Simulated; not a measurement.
Input structure:

```xyz
9
Lattice="3.2920 0.0000 0.0000 -1.6460 2.8510 0.0000 0.0000 0.0000 19.3920" Properties=species:S:1:pos:R:3 pbc="T T T"
Mo    1.6460    0.9503    0.0006
Se    0.0000    0.0000    4.8551
Se    0.0000    1.9006    1.6166
Mo    0.0000    1.9006    6.4646
Se    1.6460    0.9503   11.3191
Se    0.0000    0.0000    8.0806
Mo    0.0000    0.0000   12.9286
Se    0.0000    1.9006   17.7831
Se    1.6460    0.9503   14.5446
```

Question: What would you see if this were drawn?

Answer: Its composition is MoSe2. Space group R3m (No. 160), lattice rhombohedral (trigonal R). Content of the cell: 3 Mo, 6 Se (Z = 3). The polyhedra are MoSe6 trigonal prisms; they share edges. Mo sits among six Se in a trigonal prismatic arrangement at 2.49 Å. Around each Se lie three Mo in a trigonal pyramidal arrangement at 2.49 Å. Some metal-metal contacts may not be counted. The contacts within bonding distance build MoSe2 layers parallel to (001).

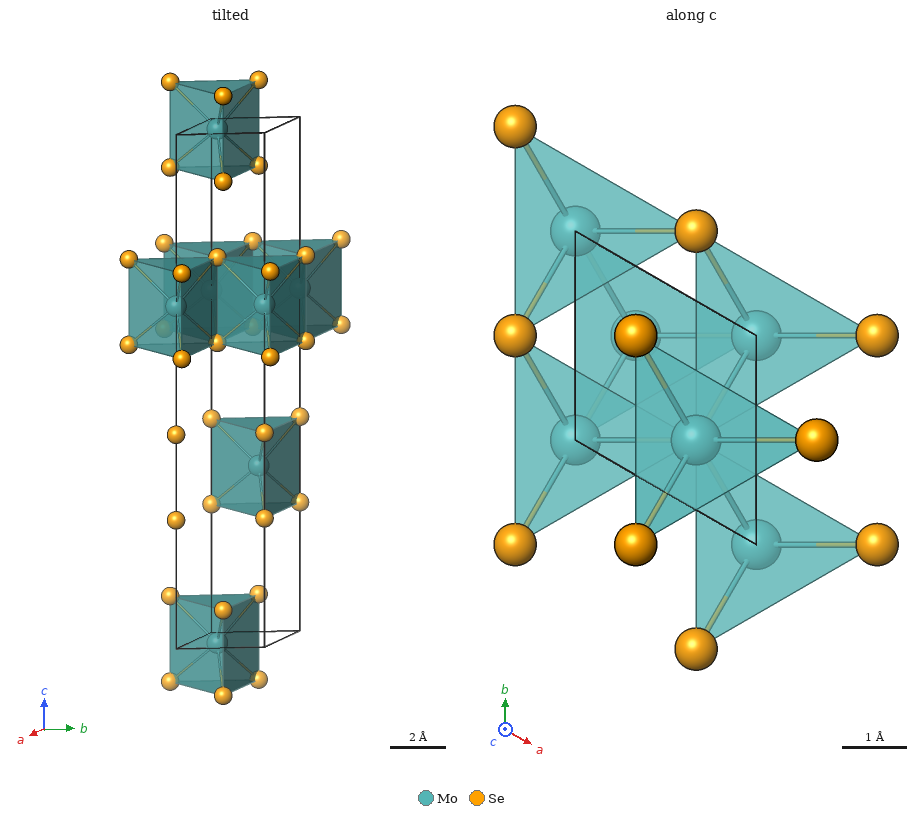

Polyhedral model, viewed slightly off an axis and along the c axis. The wireframe shows the conventional unit cell. Some neighbours outside the box are added.

Provenance: a structure based on an entry of the Crystallography Open Database. Earlier steps of the study may have refined or changed the cell and positions. An electronic-structure calculation with the program was run on it.

At this level of theory the cell isn't at rest (forces up to 1.1 eV/Å), so its distances can differ from those at equilibrium, the more so the softer the solid.

Run time: the PBE+D3(BJ) single point behind this (3 atoms in its input) needed 11 s of wall time on 2 threads of Arm Neoverse V2, with a peak memory of 0.4 GiB. The command was `dft run input.yaml --threads 2 --pin off --max-ram 5120MiB --backend cpu --events-out ev --progress --plain --runs-dir out`. The host was shared, so the time is rough. The program was a development build.
